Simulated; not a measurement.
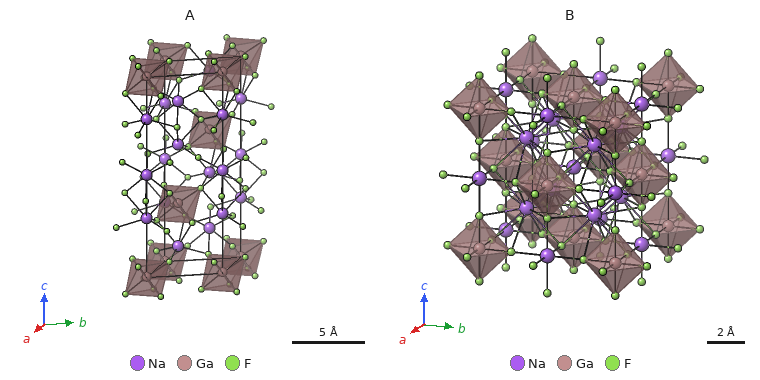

Two structures of Na3GaF6, each relaxed to rest (conventional cells in solid outline, small ones repeated, not to one scale). Method: DFT, PBEsol, plane waves, PAW, without spin polarisation.

**Characterise the two forms.**

A: 30 atoms a cell on a rhombohedral (trigonal R) lattice, R3. B: 40 atoms a cell on a face-centred cubic lattice, Fm-3m.

**Which of the two does the method prefer?**

A is lower, by 70 meV/atom at this level of theory (energies at zero smearing). Volumes: A 12.8, B 13.2 Å³/atom.

One or both may be structure types tried for this composition rather than known phases.

Of two timed runs behind this (PBEsol relaxation; inputs of 10 atoms), the shorter took 9 s of wall time and the longer 39 s, on 4 threads of Arm Neoverse V1. The hosts were shared, and the program was a development build.
